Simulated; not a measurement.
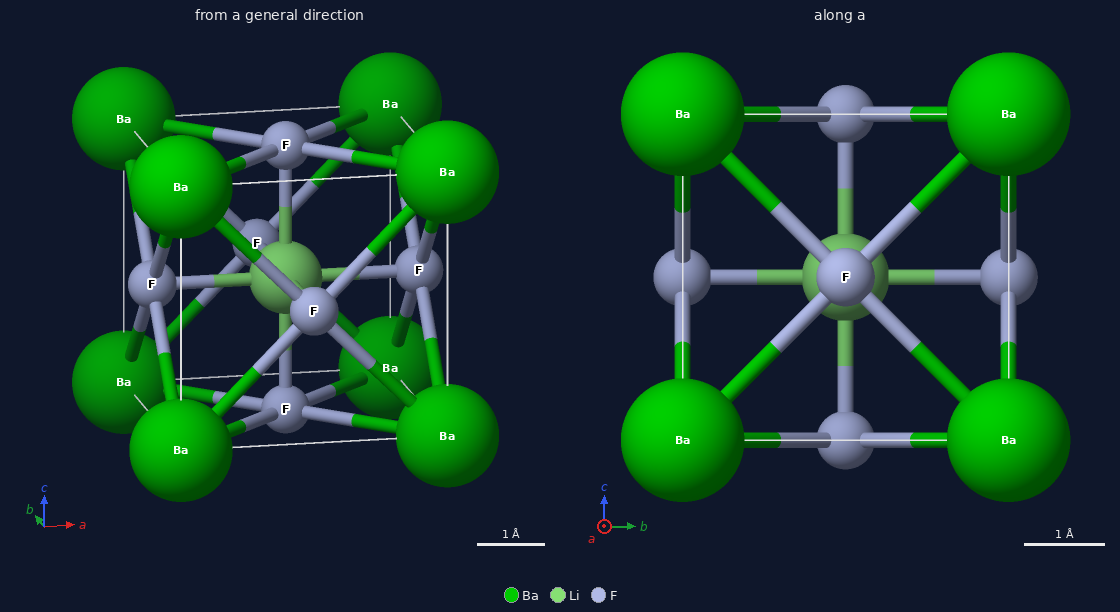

The image is a ball-and-stick drawing of a crystal, viewed from a general direction and along the a axis. The lines enclose the conventional unit cell; boundary atoms appear with their images.

The cell is given by a = 4.108 Å, b = 4.108 Å, c = 4.108 Å, α = 90.00°, β = 90.00°, γ = 90.00°.

Contacts drawn as bonds: Ba–F up to 3.54 Å, F–Li up to 2.41 Å (cut-off distances).

### What is the chemical formula?

BaLiF$_{3}$. The cell holds 1 Ba, 1 Li, 3 F, counting shared atoms by their share.

### What is the Hermann-Mauguin symbol of the space group?

Pm-3m (No. 221), with Ba on 1a, Li on 1b and F on 3c.

### Give the coordination environment of Li.

Six F in an octahedral arrangement at about 2.1 Å.

### What is the topology of the bonding, in broad terms?

The bonds build a three-dimensional framework.

The initial geometry was a structure listed in the Materials Project. The cell was then strained or its atoms displaced on purpose. An electronic-structure calculation with the program was run on it.

At this level of theory the cell isn't at rest (stretched, at -10 GPa), so its distances can differ from those at equilibrium, the more so the softer the solid.

Run time: the LDA single point behind this (5 atoms in its input) needed 1.9 s of wall time on one thread (processor not recorded). The program was a development build.
